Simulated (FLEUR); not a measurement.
# TiAu: 7 runs along one coordinate

System: TiAu (4 atoms in the cell).
Method: Kohn-Sham DFT of a periodic cell, PBEsol, all-electron, no spin polarisation (FLEUR MaX-R8.1 (later development tree)).

The 7 runs differ only in the geometry, by an even scaling of the cell at fixed fractional positions. The structure derives from a Materials Project entry.

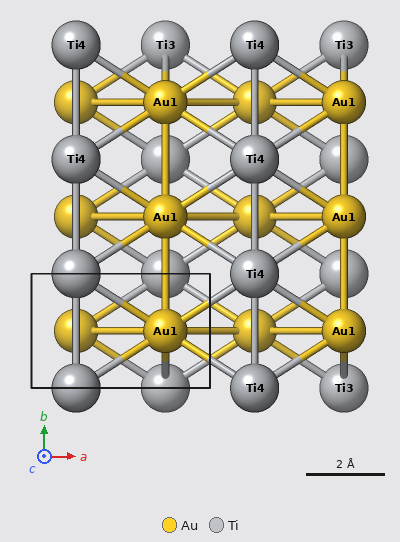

Figure 1. The structure of run 4 (ball-and-stick view of the cell of the calculation, repeated 2 × 3 × 1, along the c axis; atoms are numbered from 1 in the order of the input). An atom can appear more than once, as a periodic image.

## Input of run 4
```
<?xml version="1.0" encoding="UTF-8" standalone="no"?>
<fleurInput fleurInputVersion="0.39">
   <comment>
      TiAu                                                                                                
   </comment>
   <calculationSetup>
      <cutoffs Kmax="4.1" Gmax="12.7" GmaxXC="12.7" numbands="0"/>
      <scfLoop itmax="60" minDistance="0.00001" maxIterBroyd="15" imix="Anderson" alpha="0.05" precondParam="0.0" spinf="2.0" sdNocoIR="T"/>
      <coreElectrons ctail="T" frcor="F" kcrel="0" coretail_lmax="0"/>
      <xcFunctional name="PBEs" relativisticCorrections="F"/>
      <magnetism jspins="1"/>
      <soc l_soc="F" theta="0.0" phi="0.0" spav="F"/>
      <expertModes spex="0" secvar="F"/>
      <geometryOptimization l_f="T" forcealpha="1.0" forcemix="BFGS" epsdisp="0.0005" epsforce="0.0002"/>
      <ldaU l_linMix="F" mixParam="0.05" spinf="1.0"/>
   </calculationSetup>
   <cell>
      <bzIntegration valenceElectrons="62.0" mode="hist" fermiSmearingEnergy="0.00183747">
         <kPointListSelection listName="default-1"/>
         <!-- k-points included here -->
         <xi:include xmlns:xi="http://www.w3.org/2001/XInclude" href="kpts.xml"> </xi:include>
      </bzIntegration>
      <!-- symmetry operations included here -->
      <xi:include xmlns:xi="http://www.w3.org/2001/XInclude" href="sym.xml"> </xi:include>
      <bulkLattice scale="1.0">
         <bravaisMatrix>
            <row-1>    8.7212209347825116     0.0000000000000000     0.0000000000000000</row-1>
            <row-2>    0.0000000000000000     5.5845080609516220     0.0000000000000000</row-2>
            <row-3>    0.0000000000000000     0.0000000000000000     9.3494445678981197</row-3>
         </bravaisMatrix>
      </bulkLattice>
   </cell>
   <atomSpecies>
      <species name="Gold (Au)" element="Au" atomicNumber="79">
         <mtSphere radius="2.4" gridPoints="819" logIncrement="0.016"/>
         <atomicCutoffs lmax="10" lnonsphr="10"/>
         <electronConfig flipSpins="F">
            <coreConfig>(1s1/2) (2s1/2) (2p1/2) (2p3/2) (3s1/2) (3p1/2) (3p3/2) (4s1/2) (3d3/2) (3d5/2) (4p1/2) (4p3/2) (4d3/2) (4d5/2) (4f5/2) (4f7/2)</coreConfig>
            <valenceConfig>(5s1/2) (5p1/2) (5p3/2) (6s1/2) (5d3/2) (5d5/2)</valenceConfig>
            <stateOccupation state="(6s1/2)" spinUp="0.500000" spinDown="0.500000"/>
         </electronConfig>
         <energyParameters s="6" p="6" d="5" f="5"/>
         <lo type="SCLO" l="0" n="5" eDeriv="0"/>
         <lo type="SCLO" l="1" n="5" eDeriv="0"/>
         <lo type="SCLO" l="1" n="5" eDeriv="1"/>
         <lo type="SCLO" l="2" n="5" eDeriv="2"/>
         <lo type="SCLO" l="3" n="5" eDeriv="2"/>
      </species>
      <species name="Titanium (Ti)" element="Ti" atomicNumber="22">
         <mtSphere radius="2.4" gridPoints="819" logIncrement="0.015"/>
         <atomicCutoffs lmax="10" lnonsphr="10"/>
         <electronConfig flipSpins="F">
            <coreConfig>(1s1/2) (2s1/2) (2p1/2) (2p3/2)</coreConfig>
            <valenceConfig>(3s1/2) (3p1/2) (3p3/2) (4s1/2) (3d3/2) (3d5/2)</valenceConfig>
            <stateOccupation state="(3d3/2)" spinUp="0.400000" spinDown="0.400000"/>
            <stateOccupation state="(3d5/2)" spinUp="0.600000" spinDown="0.600000"/>
         </electronConfig>
         <energyParameters s="4" p="4" d="3" f="4"/>
         <lo type="SCLO" l="0" n="3" eDeriv="0"/>
         <lo type="SCLO" l="1" n="3" eDeriv="0"/>
         <lo type="SCLO" l="1" n="3" eDeriv="1"/>
         <lo type="SCLO" l="2" n="3" eDeriv="2"/>
         <lo type="SCLO" l="3" n="4" eDeriv="2"/>
      </species>
   </atomSpecies>
   <atomGroups>
      <atomGroup species="Gold (Au)">
         <relPos label="                   1">-1.000/4.000 1.000/2.000 -.3241104800</relPos>
         <relPos label="                   2">1.000/4.000 1.000/2.000 .3241104800</relPos>
         <force calculate="T" relaxXYZ="TTT"/>
      </atomGroup>
      <atomGroup species="Titanium (Ti)">
         <relPos label="                   3">-1.000/4.000 .0000000000 .1798094900</relPos>
         <relPos label="                   4">1.000/4.000 .0000000000 -.1798094900</relPos>
         <force calculate="T" relaxXYZ="TTT"/>
      </atomGroup>
   </atomGroups>
   <output dos="F" band="F" slice="F">
      <checks vchk="F" cdinf="F"/>
      <bandDOS minEnergy="-.5*Htr" maxEnergy="0.5*Htr" sigma="0.015" storeEVData="T"/>
      <vacuumDOS vacdos="F" integ="F" star="F" nstars="0" locx1="0.0" locy1="0.0" locx2="0.0" locy2="0.0" nstm="0" tworkf="0.0"/>
      <unfoldingBand unfoldBand="F" supercellX="1" supercellY="1" supercellZ="1"/>
      <plotting iplot="0" polar="F">
         <plot TwoD="T" vec1="  1.0  0.0  0.0" vec2="  0.0  1.0  0.0" vec3="  0.0  0.0  1.0" zero="  0.0  0.0  0.0" file="plot"/>
      </plotting>
      <chargeDensitySlicing numkpt="0" minEigenval="0.0" maxEigenval="0.0" nnne="0" pallst="F"/>
      <specialOutput eonly="F"/>
      <moessbauerParams electricFieldGradient="T" isomerShift="T" coreHyperfine="T" valenceHyperfine="T"/>
      <magneticCircularDichroism mcd="F" energyLo="-10.0" energyUp="0.0"/>
   </output>
  <!-- We include the file relax.xml here to enable relaxations (see documentation) -->
  <xi:include xmlns:xi="http://www.w3.org/2001/XInclude" href="relax.xml"> <xi:fallback/> </xi:include>
</fleurInput>
```

Command:
```bash
inpgen -f crystal.txt -profile fastHighL; fleur_MPI
```

Run 6 has the same physical settings and fractional positions; its lattice vectors (Å) are:
```
   4.675803    0.000000    0.000000
   0.000000    2.994083    0.000000
   0.000000    0.000000    5.012619
```

## Results, with one run withheld

```csv
run,volume per atom (Å³),"free energy per atom, from the lowest run given (meV)"
1,15.857,4.44
2,16.194,0.00
3,16.532,2.91
4,16.869,12.37
5,17.206,27.60
6,17.544,?
7,17.881,72.80
```

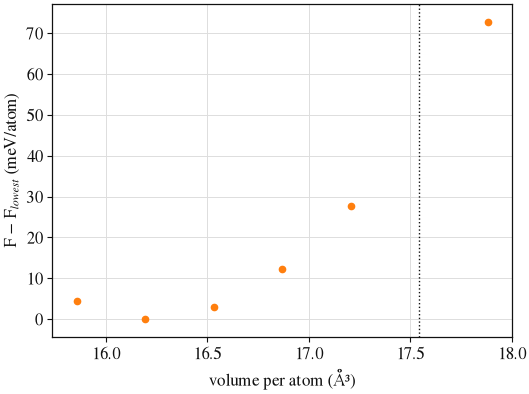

Figure 2. Free energy per atom of the runs given; the dotted line marks run 6.

Fit the runs given and predict run 6.

A cubic polynomial in V^(−2/3) (the Birch–Murnaghan form), fitted to the 6 runs given, misses them by at most 0.01 meV per atom. With x = V^(−2/3) − 0.15285 Å⁻², it reads F = 7.8576 − 4917.6 x + 7.5823e+05 x² + 2.2882e+06 x³ (meV per atom). At run 6 it gives 47.97 meV per atom, and the run itself gives 47.94. The fit has its minimum at 16.223 Å³ per atom, where V d²F/dV² gives 167 GPa. Cell shape and fractional positions are held, so this is the stiffness under even scaling; the relaxed bulk modulus wasn't computed.

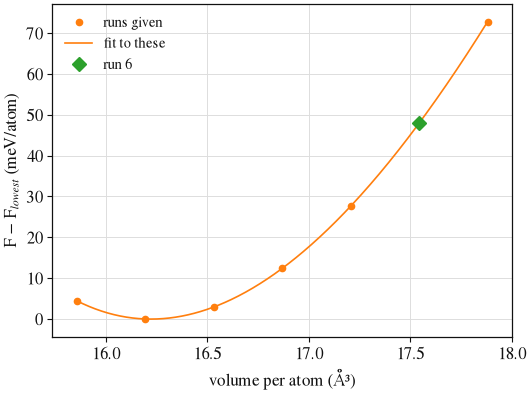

Figure 3. The fit and the withheld run.

## Output (run 6)
```
Welcome to FLEUR        (www.flapw.de)
      MaX-Release 8.1          (www.max-centre.eu)

 ========== k-point set info ==========
 Selected k-point list: default-1
 k-point list type: mesh
 6 x 9 x 6
 Number of k points: 80

 ------------Calculation Setup---------------------------
 Number of MPI-tasks      :            1
 Number of PE/node        :            1
 Number of OMP-threads    :            1
 Most efficient MPI parallelization for:
           1           2           4           5           8          10          16          20          40          80
 Additional eigenvalue parallelization possible
 Number of basis functions:          702
 Approximate size of matrices (H+S) per k-point:         0.007 GB
 --------------------------------------------------------

 Iteration:     1   Distance:      24.19928561 me/bohr^3

 Iteration:     2   Distance:      16.22240242 me/bohr^3

 Iteration:     3   Distance:       9.87904589 me/bohr^3

 Iteration:     4   Distance:       6.92750917 me/bohr^3

 Iteration:     5   Distance:       3.84638484 me/bohr^3

 Iteration:     6   Distance:       4.03577911 me/bohr^3

 Iteration:     7   Distance:       1.97993480 me/bohr^3

 Iteration:     8   Distance:       1.35219721 me/bohr^3

 Iteration:     9   Distance:       0.17340504 me/bohr^3

 Iteration:    10   Distance:       0.13442191 me/bohr^3

 Iteration:    11   Distance:       0.05114800 me/bohr^3

 Iteration:    12   Distance:       0.01204677 me/bohr^3

 Iteration:    13   Distance:       0.01544695 me/bohr^3

 Iteration:    14   Distance:       0.00376264 me/bohr^3

 Iteration:    15   Distance:       0.00194420 me/bohr^3

 Iteration:    16   Distance:       0.00167139 me/bohr^3

 Iteration:    17   Distance:       0.00083143 me/bohr^3

 Iteration:    18   Distance:       0.00035231 me/bohr^3

 Iteration:    19   Distance:       0.00013412 me/bohr^3

 Iteration:    20   Distance:       0.00003648 me/bohr^3

 Iteration:    21   Distance:       0.00002604 me/bohr^3

 Iteration:    22   Distance:       0.00000478 me/bohr^3

 ********************************************************************
 Run finished successfully
 Stop message:
   all done
 ********************************************************************
```

Notes: Spin–orbit coupling is left out, which matters for Au.

Wall time of the runs with 4 atoms in the input: PBEsol equation of state (6 runs), 5.4 to 6.2 min each; PBEsol single point, 9.5 min. They ran on one thread of Arm Neoverse V2. This isn't a like-for-like benchmark. The hosts were shared with other jobs.
